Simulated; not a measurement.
Consider Si.

The calculation's input:

```
crystal:
  lattice:
    - [2.1950119205, 0.0, -3.1419082324]
    - [-3.3200379563, -5.7504456475, 0.0180644489]
    - [-3.3200379563, 5.7504456475, 0.0180644489]
  atoms:
    - { symbol: Si, position: [0.875047384, 0.4583883921, 0.7917217255] }
    - { symbol: Si, position: [0.875047384, 0.7917217255, 0.4583883921] }
    - { symbol: Si, position: [0.875047384, 0.1250550588, 0.1250550588] }
    - { symbol: Si, position: [0.124952616, 0.2082782745, 0.5416116079] }
    - { symbol: Si, position: [0.124952616, 0.5416116079, 0.2082782745] }
    - { symbol: Si, position: [0.124952616, 0.8749449412, 0.8749449412] }
basis:
  ecutwfc: 420
kpoints:
  mp_grid: { grid: [12, 8, 8] }
hamiltonian:
  xc: pbe
  dispersion: d3bj
scf:
  occupations: { method: gaussian, width: 0.01 }
output:
  forces: true
  stress: true
  eigenvalues: true
  write_density: true
  write_potential: true
  elf: true
  volumetric_format: npy
relax:
  adjacent_minimum: "off"
  f_tol: 0.015
  max_steps: 60
  cell: { stress_tol: 0.15 }
```

Run with:

```sh
dft run input.yaml --threads 1 --pin off --max-ram 2560MiB --backend cpu --events-out ev --progress --plain --runs-dir out
```

The fields are those of the relaxed geometry.

Space group Fd-3m; a cell that goes back to a database of computed crystals (as listed there, or changed since), not necessarily the ambient phase.

The calculation used DFT PBE+D3(BJ), scalar-relativistic, plane waves, PAW.

Q: What will maps of the valence pseudo-density and electron localisation function show?

A: Si–Si (2.35 Å): ρ is about 0.57 e/Å³ halfway; the ELF peaks at about 0.95 between the atoms; a shared electron pair.

Q: Does the calculation make it a metal, or give it a gap?

A: It is gapped, with a Kohn–Sham gap of 0.60 eV on the k-point mesh, an upper bound to the gap of this method.

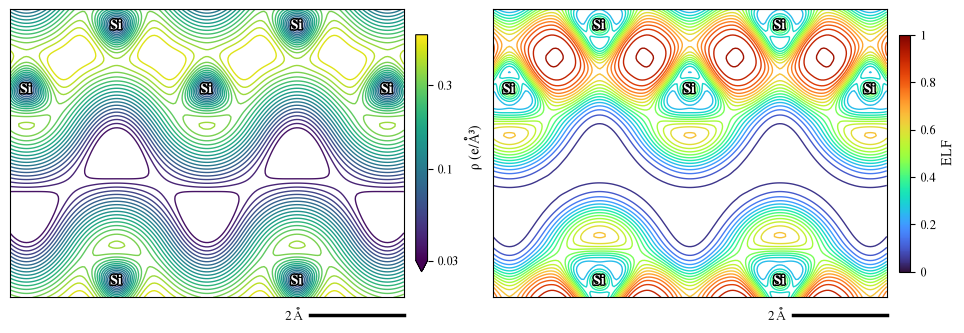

Computed valence pseudo-density and electron localisation function on the (011̄) plane of the calculation cell, in this order. 

Time and hardware: the PBE+D3(BJ) cell relaxation behind this (6 atoms in its input) needed 32 s on one thread of Intel Xeon 6975P-C (Granite Rapids), with a peak memory of 0.7 GiB. The host was shared, and the program was a development build.
